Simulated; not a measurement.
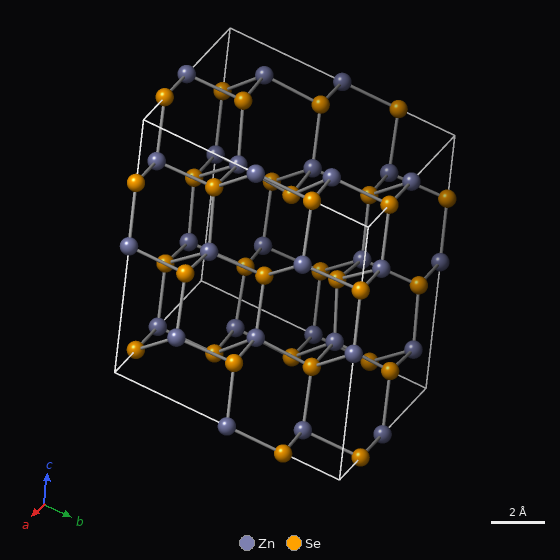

This ball-and-stick model is shown from a general direction. The wireframe shows the supercell. The host is ZnSe, in a cell of 32 sites, and the cell carries a charge of -2.

Identify the point defect.

A zinc vacancy. Around the empty site lie four Se at about 2.3 Å.

Run with an electronic-structure code, DFT PBEsol, scalar-relativistic, plane waves, PAW and these settings: plane waves up to 420 eV, Brillouin-zone sampling on a 2×2×2 mesh, Gaussian smearing of 0.01 eV, collinear spins.

Does the defect carry a magnetic moment?

No net moment in this solution.

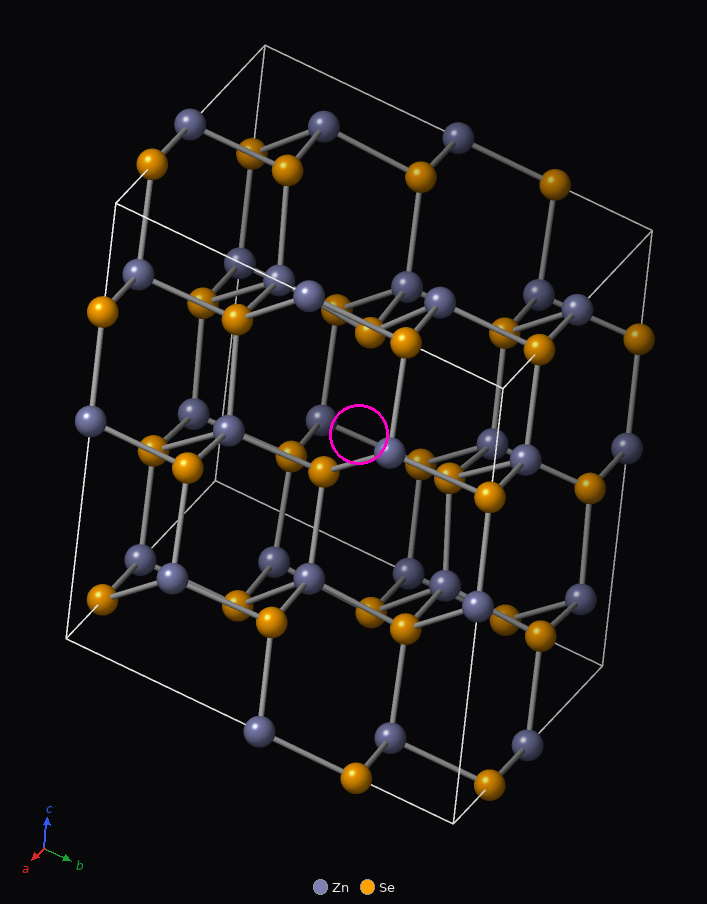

The same cell with a ring at the defect's site.

The atoms were relaxed in the host's cell with the program, DFT PBEsol, scalar-relativistic, plane waves, PAW.

The PBEsol relaxation behind this (31 atoms in its input) took 57 s (wall time) on 4 threads of AMD EPYC 9R45 (Zen 5), with a peak memory of 3.9 GiB. The machine was shared, and the program was a development build.
